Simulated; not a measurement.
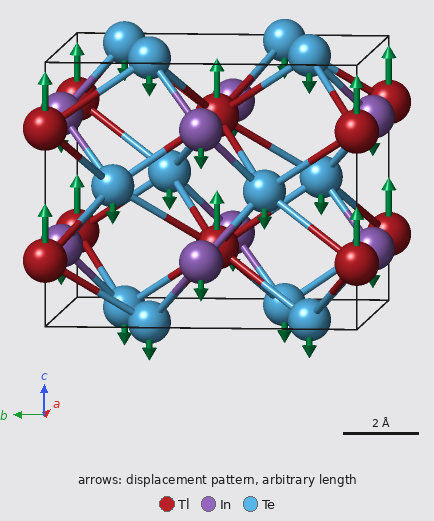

One vibrational mode of crystalline TlInTe₂ at the zone centre. The green arrows are the displacements of the atoms (eigenvector over the root of the mass), of arbitrary overall length and sign. A ball-and-stick model of the conventional cell (2 times the calculation's cell), seen from a free direction. Lengths and directions refer to the drawn axes.

Theory: DFT PBEsol, scalar-relativistic, plane waves, PAW.

The input:
```yaml
crystal:
  lattice:
    - [-4.2051746563, 4.2051746563, 3.5619920508]
    - [4.2051746563, -4.2051746563, 3.5619920508]
    - [4.2051746563, 4.2051746563, -3.5619920508]
  atoms:
    - { symbol: Tl, position: [0.25, 0.25, 0.0] }
    - { symbol: Tl, position: [0.75, 0.75, 0.0] }
    - { symbol: In, position: [0.75, 0.25, 0.5] }
    - { symbol: In, position: [0.25, 0.75, 0.5] }
    - { symbol: Te, position: [0.684563507, 0.184563507, 0.869127014] }
    - { symbol: Te, position: [0.184563507, 0.315436493, 0.5] }
    - { symbol: Te, position: [0.315436493, 0.815436493, 0.130872986] }
    - { symbol: Te, position: [0.815436493, 0.684563507, 0.5] }
basis:
  ecutwfc: 420
kpoints:
  mp_grid: { grid: [6, 6, 6] }
hamiltonian:
  xc: pbesol
scf:
  occupations: { method: gaussian, width: 0.03 }
output:
  eigenvalues: true
phonons:
  method: fd
  supercell: [1, 1, 1]
  amplitude: 0.02
  eigenvectors: true
  dielectric: false
```

Command:
```bash
dft run input.yaml --threads 2 --pin off --max-ram 5120MiB --backend cpu --events-out ev --progress --plain --runs-dir out
```

Frequencies are those without the non-analytic (LO–TO) term.

What mode is this, and where does it lie in the spectrum?

This is the A₂u mode at 23 cm⁻¹, the lowest optical level, infrared-active by symmetry. The Tl sublattice moves against the In and Te sublattices, along c; the kinetic energy is shared as Tl 64 %, Te 24 %, In 12 %.

The PBEsol phonon run behind this needed 4.4 min on 2 threads of Arm Neoverse V2, with a peak memory of 1.6 GiB. The host was shared, and the program was a development build.
